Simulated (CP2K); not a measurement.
# Sc2C: 6 runs along one coordinate

System: Sc2C (P-3m1, 3 atoms in the cell).
Method: Kohn-Sham DFT of a periodic cell, PBE, GTH-PBE with UZH-TZVP basis, no spin polarisation (CP2K 2026.2).

The 6 runs differ only in the geometry, by an even scaling of the cell at fixed fractional positions. The structure derives from a Materials Project entry.

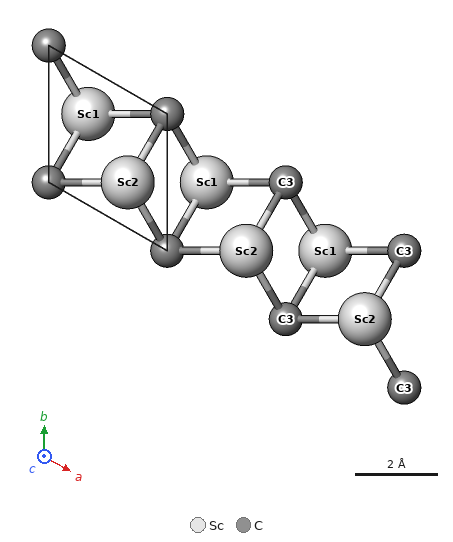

Figure 1. The structure of run 4 (ball-and-stick view of the cell of the calculation, repeated 3 × 1 × 1, along the c axis; atoms are numbered from 1 in the order of the input).

## Input of run 4
```
&GLOBAL
  PROJECT sc2c_eos
  RUN_TYPE ENERGY_FORCE
  PRINT_LEVEL LOW
&END GLOBAL
&FORCE_EVAL
  METHOD QS
  STRESS_TENSOR ANALYTICAL
  &DFT
    BASIS_SET_FILE_NAME BASIS_MOLOPT_UZH
    POTENTIAL_FILE_NAME POTENTIAL_UZH
    WFN_RESTART_FILE_NAME previous-RESTART.kp
    &MGRID
      CUTOFF 450
      REL_CUTOFF 60
      NGRIDS 4
    &END MGRID
    &QS
      METHOD GPW
      EPS_DEFAULT 1.0E-10
    &END QS
    &KPOINTS
      SCHEME MONKHORST-PACK 9 9 5
      GAMMA_CENTERED T
      SYMMETRY T
      SYMMETRY_BACKEND SPGLIB
    &END KPOINTS
    &SCF
      SCF_GUESS RESTART
      EPS_SCF 1.0E-6
      MAX_SCF 100
      ADDED_MOS 18
      CHOLESKY OFF
      EPS_EIGVAL 1.0E-7
      &DIAGONALIZATION ON
        ALGORITHM STANDARD
      &END DIAGONALIZATION
      &MIXING ON
        METHOD BROYDEN_MIXING
        ALPHA 0.4
        BETA 1.5
        NBUFFER 8
      &END MIXING
      &SMEAR ON
        METHOD FERMI_DIRAC
        ELECTRONIC_TEMPERATURE [K] 580.226
      &END SMEAR
    &END SCF
    &XC
      &XC_FUNCTIONAL
        &GGA_X_PBE
        &END GGA_X_PBE
        &GGA_C_PBE
        &END GGA_C_PBE
      &END XC_FUNCTIONAL
    &END XC
    &PRINT
      &KPOINTS ON
      &END KPOINTS
      &MULLIKEN ON
      &END MULLIKEN
      &MO ON
        ENERGIES T
        OCCUPATION_NUMBERS T
        &EACH
          QS_SCF 0
        &END EACH
        ADD_LAST NUMERIC
      &END MO
    &END PRINT
  &END DFT
  &SUBSYS
    &CELL
      A 3.3549095654 0.0000000000 0.0000000000
      B -1.6774547826 2.9054369110 0.0000000000
      C 0.0000000000 0.0000000000 5.6872855959
      PERIODIC XYZ
    &END CELL
    &COORD
      SCALED
      Sc  0.3333333333 0.6666666667 0.2824363300
      Sc  0.6666666667 0.3333333333 0.7175636700
      C   0.0000000000 0.0000000000 0.5000000000
    &END COORD
    &KIND Sc
      BASIS_SET TZVP-MOLOPT-PBE-GTH-q11
      POTENTIAL GTH-PBE-q11
    &END KIND
    &KIND C
      BASIS_SET TZVP-MOLOPT-PBE-GTH-q4
      POTENTIAL GTH-PBE-q4
    &END KIND
    &PRINT
      &ATOMIC_COORDINATES ON
      &END ATOMIC_COORDINATES
      &CELL ON
      &END CELL
      &SYMMETRY ON
      &END SYMMETRY
    &END PRINT
  &END SUBSYS
  &PRINT
    &FORCES ON
    &END FORCES
    &STRESS_TENSOR ON
    &END STRESS_TENSOR
  &END PRINT
&END FORCE_EVAL
```

Command:
```bash
OMP_NUM_THREADS=1 cp2k.psmp -i sc2c_eos.inp -o sc2c_eos.out
```

Run 5 differs from it as follows:
```diff
-      A 3.3549095654 0.0000000000 0.0000000000
-      B -1.6774547826 2.9054369110 0.0000000000
-      C 0.0000000000 0.0000000000 5.6872855959
+      A 3.3766953029 0.0000000000 0.0000000000
+      B -1.6883476514 2.9243039131 0.0000000000
+      C 0.0000000000 0.0000000000 5.7242170566
```

## Results, with one run withheld

| run | volume per atom (Å³) | free energy per atom, from the lowest run given (meV) | pressure (GPa) |
| --- | --- | --- | --- |
| 1 | 17.030 | 17.48 | 6.43 |
| 2 | 17.392 | 5.93 | 3.83 |
| 3 | 17.754 | 0.00 | 1.46 |
| 4 | 18.479 | 2.95 | −2.63 |
| 5 | 18.841 | ? | ? |
| 6 | 19.204 | 22.73 | −6.00 |

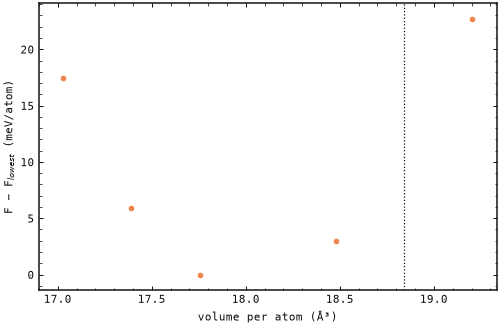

Figure 2. Free energy per atom of the runs given; the dotted line marks run 5.

What should run 5 give?

A cubic polynomial in V^(−2/3) (the Birch–Murnaghan form), fitted to the 5 runs given, misses them by under 0.01 meV per atom. With x = V^(−2/3) − 0.14590 Å⁻², it reads F = −1.0452 + 357.61 x + 6.2431e+05 x² − 2.8517e+05 x³ (meV per atom). At run 5 it gives 10.92 meV per atom, and the run itself gives 10.94. The slope of the fit gives a pressure −dF/dV of −4.40 GPa there, and the run prints −4.40 GPa. The fit has its minimum at 17.997 Å³ per atom, where V d²F/dV² gives 105 GPa. Cell shape and fractional positions are held, so this is the stiffness under even scaling; the relaxed bulk modulus wasn't computed.

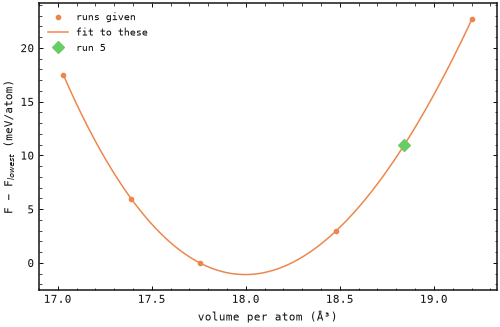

Figure 3. The fit and the withheld run.

## Some lines of the output (run 5)
```
[...]
 CELL| Volume [angstrom^3]:                                            56.523686
 CELL_REF| Volume [angstrom^3]:                                        56.523686
                        Smear method:                                FERMI_DIRAC
  Step     Update method      Time    Convergence         Total energy    Change
  Fermi energy:                                                 0.26967546342149
  Total energy:                                               -99.02545769237132
  Total energy (extrapolated to T->0):                        -99.02500797915893
 MO| E(Fermi):            0.269675 a.u.          7.338243 eV
```

Time and hardware: 6 timed runs behind this (PBE single point; inputs of 3 atoms) took 83 s to 2.1 min of wall time each (median 2 min), on one thread of Arm Neoverse V1. The hosts were shared, so the times are rough.
